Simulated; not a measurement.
Run report: AlGa3N4, geometry relaxation (part 1 of 2)

AlGa3N4 (P-42m, 8 atoms in the cell), computed with DFT r2SCAN, scalar-relativistic, plane waves, PAW, no spin polarisation.

The structure derives from a Materials Project entry. It belongs to a series of runs on one base structure; here: biaxial strain in the a-b plane, c and atoms relaxed: -1.5 %.

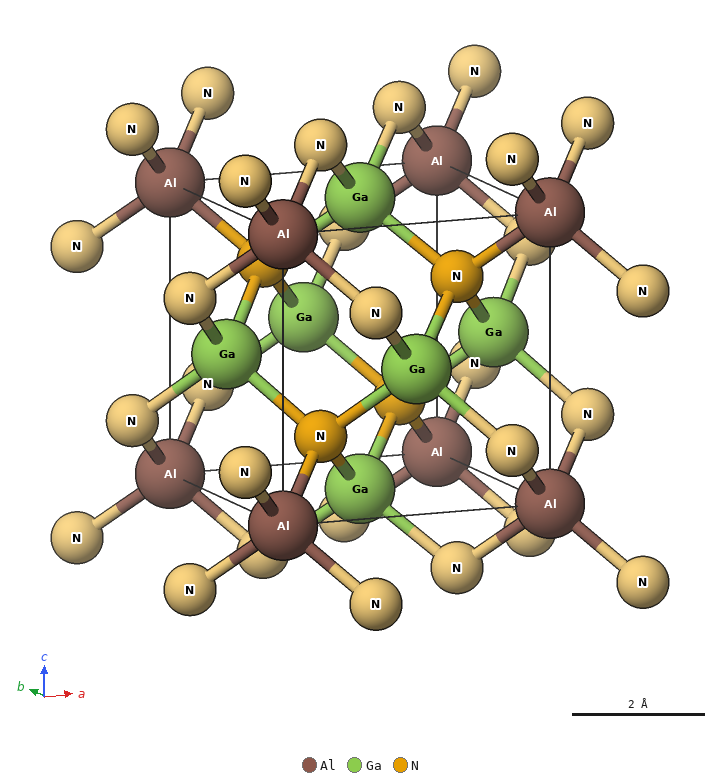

The structure as given in the input (ball-and-stick view of the cell of the calculation, seen slightly off an axis; neighbours outside the cell are drawn fainter). Near neighbours in the crystal (not all of them lie inside the picture): Al has 4 N at 1.88 Å; Ga has 4 N at 1.93 Å; N has 1 Al at 1.88 Å and 3 Ga at 1.93 Å.

Input file:
```yaml
crystal:
  lattice:
    - [4.3983642784, 0.0, 0.0]
    - [0.0, 4.3983642784, 0.0]
    - [0.0, 0.0, 4.5055325451]
  atoms:
    - { symbol: Al, position: [0.0, 0.0, 0.0] }
    - { symbol: Ga, position: [0.5, 0.5, 0.0] }
    - { symbol: Ga, position: [0.5, 0.0, 0.5] }
    - { symbol: Ga, position: [0.0, 0.5, 0.5] }
    - { symbol: "N", position: [0.7553510551, 0.7553510551, 0.2446489449] }
    - { symbol: "N", position: [0.7553510551, 0.2446489449, 0.7553510551] }
    - { symbol: "N", position: [0.2446489449, 0.7553510551, 0.7553510551] }
    - { symbol: "N", position: [0.2446489449, 0.2446489449, 0.2446489449] }
basis:
  ecutwfc: 500
kpoints:
  mp_grid: { grid: [6, 6, 6] }
hamiltonian:
  xc: r2scan
scf:
  occupations: { method: gaussian, width: 0.02 }
output:
  forces: true
  stress: true
  eigenvalues: true
  write_density: true
  write_potential: true
  elf: true
  volumetric_format: npy
relax:
  adjacent_minimum: "off"
  f_tol: 0.008
  max_steps: 40
  cell: { stress_tol: 0.015, fix: [a, b, gamma] }
```

Command:
```bash
dft run input.yaml --threads 2 --pin off --max-ram 5120MiB --backend cpu --events-out ev --progress --plain --runs-dir out
```

The program's output:
```
Engine: dft, x86_64-unknown-linux-gnu
Pseudopotentials: kind: paw
Pseudopotential: Al, paw, valence charge 3, recommended cutoff 500 eV (meta_gga), Al.paw
Pseudopotential: Ga, paw, valence charge 13, recommended cutoff 500 eV (meta_gga), Ga.paw
Pseudopotential: N, paw, valence charge 5, recommended cutoff 500 eV (meta_gga), N.paw
Functional definition: r2SCAN
  parameter k0 = 0.174
  parameter k1 = 0.065
  parameter a1 = 4.9479
  exchange = r2scan_x(k0 = k0, k1 = k1, a1 = a1)
  correlation = r2scan_c
Crystal: 8 atoms, lattice volume = 87.162 Å³
Basis set: ecut = 500 eV, 2189 PW (Γ), exchange–correlation on 144×144×144 points (64 copies of the dense FFT grid, shifted against one another)
Bands: 39, of which v1, the nominal top of the filled ones, is band 31 counted from 1 (30 counted from 0)
Symmetry: 8 space group operations
Space group: P-42m (ITA 111), of the structure as read, at distance tolerance 4.4e-5 Å
k-points: 40 of 216 (time reversal used)
Non-local potential: Al, projectors of the file, l = 0: 2, l = 1: 2, l = 2: 1
Non-local potential: Ga, projectors of the file, l = 0: 2, l = 1: 2, l = 2: 3, l = 3: 1
Non-local potential: N, projectors of the file, l = 0: 2, l = 1: 2, l = 2: 1
PAW form: soft (Blöchl's): semilocal exchange-correlation on the pseudo side does not see the compensation charge
PAW frozen core: Al, regenerated for the run's functional (the file was generated under x = pbe(κ = 0.804, μ = 0.2195149727645171), c = pbe(β = 0.06672455060314922))
PAW frozen core: Ga, regenerated for the run's functional (the file was generated under x = pbe(κ = 0.804, μ = 0.2195149727645171), c = pbe(β = 0.06672455060314922))
PAW frozen core: N, regenerated for the run's functional (the file was generated under x = pbe(κ = 0.804, μ = 0.2195149727645171), c = pbe(β = 0.06672455060314922))
PAW one-centre angular grid: Al, 302 points (default); XC on 160 Gauss nodes
PAW one-centre angular grid: Ga, 590 points (default); XC on 160 Gauss nodes
PAW one-centre angular grid: N, 302 points (default); XC on 160 Gauss nodes
Initial density: superposition of atomic densities (neutral atoms: chi_scale 0, normalization atom), corrected by the library's trained network
Initial wavefunctions: pseudopotential atomic-orbital guess
Functional: x = r2scan, c = r2scan; τ floored in thin density (d = 2e-4 eV/Å³)
SCF iter   1: F=—  HF=-13457.338980 eV  |F-HF|=—  |Δ(HF+E_count)|=         —  Δρ=1.13e-2  dr2=5.30e-2  dr2_τ=4.68e-1  ethr=1.77e-3  ⟨swp⟩=6.7  Hψ=6372  notcnv=0
preconditioner: auto → Resta (q_TF=auto, 2.578 Å⁻¹)  ε∞=4.2  [insulator: Δε(μ)=2.886 eV  Ē_g=17.435 eV  σ=0.020 eV  W_gap=1.00  n_scr=26 (ndim 8)  ℏωp=31.3 eV  f_vac=0.000  D(μ)=0.00/eV (n_scr^D=0)  ε∞_Penn≈4.2]
SCF iter   2: F=—  HF=-13457.512281 eV  |F-HF|=—  |Δ(HF+E_count)|=   1.73e-1  Δρ=5.63e-3  dr2=1.94e-2  dr2_τ=4.79e-4  ethr=8.55e-5  ⟨swp⟩=3.0  Hψ=3481  notcnv=0  defer=139
SCF iter   3: F=—  HF=-13457.510609 eV  |F-HF|=—  |Δ(HF+E_count)|=   1.67e-3  Δρ=3.45e-3  dr2=4.97e-3  dr2_τ=2.17e-4  ethr=3.12e-5  ⟨swp⟩=3.0  Hψ=2741  notcnv=0  defer=139
SCF iter   4: F=—  HF=-13457.510395 eV  |F-HF|=—  |Δ(HF+E_count)|=   2.14e-4  Δρ=3.19e-4  dr2=6.40e-5  dr2_τ=2.79e-5  ethr=8.01e-6  ⟨swp⟩=2.7  Hψ=2562  notcnv=0  defer=139
SCF iter   5: F=—  HF=-13457.510426 eV  |F-HF|=—  |Δ(HF+E_count)|=   3.13e-5  Δρ=1.42e-4  dr2=9.52e-6  dr2_τ=1.07e-6  ethr=1.03e-7  ⟨swp⟩=2.0  Hψ=2409  notcnv=0  defer=139
SCF iter   6: F=—  HF=-13457.510432 eV  |F-HF|=—  |Δ(HF+E_count)|=   6.47e-6  Δρ=3.49e-5  dr2=1.24e-6  dr2_τ=5.55e-8  ethr=1.53e-8  ⟨swp⟩=3.0  Hψ=2661  notcnv=0  defer=139
SCF iter   7: F=—  HF=-13457.510432 eV  |F-HF|=—  |Δ(HF+E_count)|=   1.16e-7  Δρ=1.13e-5  dr2=1.07e-7  dr2_τ=7.91e-9  ethr=2.00e-9  ⟨swp⟩=2.2  Hψ=2584  notcnv=0  defer=139
SCF iter   8: F=-13457.510432 eV  HF=-13457.510432 eV  |F-HF|=2.34e-9  |Δ(HF+E_count)|=   1.26e-8  Δρ=2.77e-6  dr2=6.27e-9  dr2_τ=7.56e-11  ethr=1.61e-10  ⟨swp⟩=12.9  Hψ=9645  notcnv=0
SCF 1 converged in 8 iterations: F = -13457.510432 eV  dr2 = 6.27e-9
  greatest PAW one-centre occupation: 0.995 electrons in one spin orbital (limit 2), on the Ga atom at site 1 (counted from 0), in its partial waves of l = 2
relax step   1: F+E_penalty+E_count = -13457.51043219 eV  Δ(F+E_penalty+E_count) = +0.000e0 eV  max|allowed force component| = 1.873e-2 eV/Å  Δτ_max = 0.0000 Å  P = +4.416 GPa  Ω = 87.162 Å³  fix = [a, b, gamma]  reactions: a +5.557, b +5.557 GPa  (8 SCF iters, dr2 threshold 1.00e-7 eV, accepted)
Crystal: 8 atoms, lattice volume = 87.535 Å³
Basis set: ecut = 500 eV, 2197 PW (Γ), exchange–correlation on 144×144×144 points (64 copies of the dense FFT grid, shifted against one another)
Initial density: handed on by an earlier stage of this run
Initial wavefunctions: those handed on with the density
iter 1 solved again at ethr=1.03e-6 eV; its pass at ethr=3.10e-3 eV (dr2=6.37e-4 eV) is discarded
SCF iter   1: F=—  HF=-13457.513146 eV  |F-HF|=—  |Δ(HF+E_count)|=         —  Δρ=8.39e-4  dr2=6.47e-4  dr2_τ=5.96e-4  ethr=1.03e-6  ⟨swp⟩=2.2  Hψ=7213  notcnv=0
preconditioner: auto → Resta (q_TF=auto, 2.576 Å⁻¹)  ε∞=4.3  [insulator: Δε(μ)=2.891 eV  Ē_g=17.275 eV  σ=0.020 eV  W_gap=1.00  n_scr=26 (ndim 8)  ℏωp=31.3 eV  f_vac=0.000  D(μ)=0.00/eV (n_scr^D=0)  ε∞_Penn≈4.3]
SCF iter   2: F=—  HF=-13457.513628 eV  |F-HF|=—  |Δ(HF+E_count)|=   4.82e-4  Δρ=3.62e-4  dr2=1.29e-4  dr2_τ=6.74e-6  ethr=1.03e-6  ⟨swp⟩=2.0  Hψ=2848  notcnv=0
SCF iter   3: F=—  HF=-13457.513625 eV  |F-HF|=—  |Δ(HF+E_count)|=   2.62e-6  Δρ=1.29e-4  dr2=1.09e-5  dr2_τ=4.23e-7  ethr=2.08e-7  ⟨swp⟩=2.0  Hψ=2032  notcnv=0
SCF iter   4: F=—  HF=-13457.513629 eV  |F-HF|=—  |Δ(HF+E_count)|=   3.97e-6  Δρ=6.34e-5  dr2=3.68e-6  dr2_τ=3.04e-7  ethr=1.76e-8  ⟨swp⟩=2.0  Hψ=2779  notcnv=0
SCF iter   5: F=-13457.513628 eV  HF=-13457.513628 eV  |F-HF|=7.80e-8  |Δ(HF+E_count)|=   1.56e-6  Δρ=1.76e-5  dr2=2.33e-7  dr2_τ=1.07e-8  ethr=1.29e-9  ⟨swp⟩=6.5  Hψ=10740  notcnv=0
SCF 2 converged in 5 iterations: F = -13457.513628 eV  dr2 = 2.33e-7
relax step   2: F+E_penalty+E_count = -13457.51362751 eV  Δ(F+E_penalty+E_count) = -3.195e-3 eV  max|allowed force component| = 1.407e-2 eV/Å  Δτ_max = 0.0007 Å  P = +3.472 GPa  Ω = 87.535 Å³  energy of the carried Pulay correction = -2.059e-4 eV  fix = [a, b, gamma]  reactions: a +4.833, b +4.833 GPa  (5 SCF iters, dr2 threshold 8.00e-7 eV, accepted)
Crystal: 8 atoms, lattice volume = 87.738 Å³
Basis set: ecut = 500 eV, 2205 PW (Γ), exchange–correlation on 144×144×144 points (64 copies of the dense FFT grid, shifted against one another)
iter 1 solved again at ethr=3.23e-7 eV; its pass at ethr=3.10e-3 eV (dr2=2.00e-4 eV) is discarded
SCF iter   1: F=—  HF=-13457.513875 eV  |F-HF|=—  |Δ(HF+E_count)|=         —  Δρ=4.65e-4  dr2=2.06e-4  dr2_τ=1.95e-4  ethr=3.23e-7  ⟨swp⟩=2.2  Hψ=7054  notcnv=0
preconditioner: auto → Resta (q_TF=auto, 2.575 Å⁻¹)  ε∞=4.3  [insulator: Δε(μ)=2.871 eV  Ē_g=17.258 eV  σ=0.020 eV  W_gap=1.00  n_scr=26 (ndim 8)  ℏωp=31.2 eV  f_vac=0.000  D(μ)=0.00/eV (n_scr^D=0)  ε∞_Penn≈4.3]
SCF iter   2: F=—  HF=-13457.514011 eV  |F-HF|=—  |Δ(HF+E_count)|=   1.36e-4  Δρ=2.03e-4  dr2=4.25e-5  dr2_τ=2.04e-6  ethr=3.23e-7  ⟨swp⟩=2.0  Hψ=2761  notcnv=0
SCF iter   3: F=—  HF=-13457.514010 eV  |F-HF|=—  |Δ(HF+E_count)|=   1.15e-6  Δρ=7.15e-5  dr2=3.48e-6  dr2_τ=1.25e-7  ethr=6.86e-8  ⟨swp⟩=2.0  Hψ=2030  notcnv=0
SCF iter   4: F=—  HF=-13457.514012 eV  |F-HF|=—  |Δ(HF+E_count)|=   1.29e-6  Δρ=3.54e-5  dr2=1.06e-6  dr2_τ=8.79e-8  ethr=1.29e-9  ⟨swp⟩=10.3  Hψ=13292  notcnv=0
SCF iter   5: F=-13457.514011 eV  HF=-13457.514011 eV  |F-HF|=7.06e-9  |Δ(HF+E_count)|=   4.93e-7  Δρ=9.69e-6  dr2=7.00e-8  dr2_τ=2.93e-9  ethr=1.29e-9  ⟨swp⟩=9.3  Hψ=12730  notcnv=0
SCF 3 converged in 5 iterations: F = -13457.514011 eV  dr2 = 7.00e-8
relax step   3: F+E_penalty+E_count = -13457.51401111 eV  Δ(F+E_penalty+E_count) = -3.836e-4 eV  max|allowed force component| = 1.066e-3 eV/Å  Δτ_max = 0.0006 Å  P = +2.966 GPa  Ω = 87.738 Å³  energy of the carried Pulay correction = -3.175e-4 eV  fix = [a, b, gamma]  reactions: a +4.447, b +4.447 GPa  (5 SCF iters, dr2 threshold 8.00e-7 eV, accepted)
Initial wavefunctions: pseudopotential atomic-orbital guess (no wavefunctions were taken with the density)
iter 1 solved again at ethr=2.53e-8 eV; its pass at ethr=3.10e-3 eV (dr2=1.57e-5 eV) is discarded
SCF iter   1: F=—  HF=-13457.514327 eV  |F-HF|=—  |Δ(HF+E_count)|=         —  Δρ=6.60e-5  dr2=1.81e-7  dr2_τ=8.96e-8  ethr=2.53e-8  ⟨swp⟩=3.1  Hψ=10849  notcnv=0
preconditioner: auto → Resta (q_TF=auto, 2.575 Å⁻¹)  ε∞=4.3  [insulator: Δε(μ)=2.873 eV  Ē_g=17.260 eV  σ=0.020 eV  W_gap=1.00  n_scr=26 (ndim 8)  ℏωp=31.2 eV  f_vac=0.000  D(μ)=0.00/eV (n_scr^D=0)  ε∞_Penn≈4.3]
SCF iter   2: F=—  HF=-13457.514340 eV  |F-HF|=—  |Δ(HF+E_count)|=   1.32e-5  Δρ=3.46e-5  dr2=7.63e-8  dr2_τ=2.52e-7  ethr=2.92e-10  ⟨swp⟩=2.0  Hψ=2769  notcnv=0
SCF iter   3: F=—  HF=-13457.514344 eV  |F-HF|=—  |Δ(HF+E_count)|=   3.97e-6  Δρ=8.31e-6  dr2=7.25e-9  dr2_τ=1.38e-8  ethr=1.23e-10  ⟨swp⟩=2.0  Hψ=2699  notcnv=0
SCF iter   4: F=—  HF=-13457.514345 eV  |F-HF|=—  |Δ(HF+E_count)|=   2.23e-7  Δρ=1.45e-6  dr2=7.57e-10  dr2_τ=3.82e-10  ethr=1.17e-11  ⟨swp⟩=2.0  Hψ=2800  notcnv=0
SCF iter   5: F=—  HF=-13457.514345 eV  |F-HF|=—  |Δ(HF+E_count)|=   2.99e-9  Δρ=6.73e-7  dr2=1.35e-10  dr2_τ=7.24e-11  ethr=1.22e-12  ⟨swp⟩=2.6  Hψ=3030  notcnv=0
SCF iter   6: F=-13457.514345 eV  HF=-13457.514345 eV  |F-HF|=4.18e-11  |Δ(HF+E_count)|=   1.20e-9  Δρ=1.30e-7  dr2=4.39e-12  dr2_τ=2.93e-12  ethr=1.00e-12  ⟨swp⟩=4.3  Hψ=7174  notcnv=0
SCF 4 converged in 6 iterations: F = -13457.514345 eV  dr2 = 4.39e-12
relax step   4: F+E_penalty+E_count = -13457.51434456 eV  Δ(F+E_penalty+E_count) = -3.335e-4 eV  max|allowed force component| = 1.085e-3 eV/Å  Δτ_max = 0.0000 Å  P = +2.967 GPa  Ω = 87.738 Å³  fix = [a, b, gamma]  reactions: a +4.447, b +4.447 GPa  stress off target by 7.03e-3 GPa on what of the cell is left free  SCF on the basis re-selected at this cell (its energy is not comparable with the rows above)  (6 SCF iters)
```

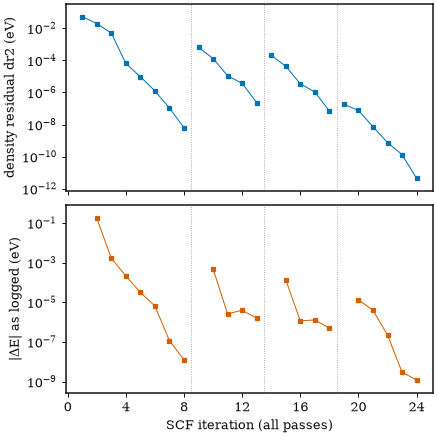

Convergence of the self-consistent field: density residual dr2 and size of the energy change against the SCF iteration. The dotted lines part the SCF passes of the relaxation: geometry steps, rejected trials and re-solves on a re-selected basis. The passes take 8, 5, 5 and 6 iterations.

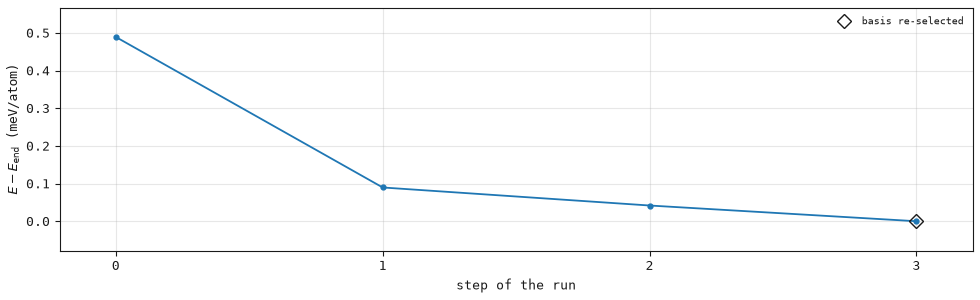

Progress of the relaxation, step by step (the first geometry is step 0 here and step 1 in the log).

The r2SCAN cell relaxation behind this (8 atoms in its input) took 2.2 min of wall time on 2 threads of Intel Xeon at 2.5 GHz (Skylake/Cascade Lake), with a peak memory of 0.62 GiB. The host was shared, and the program was a development build.
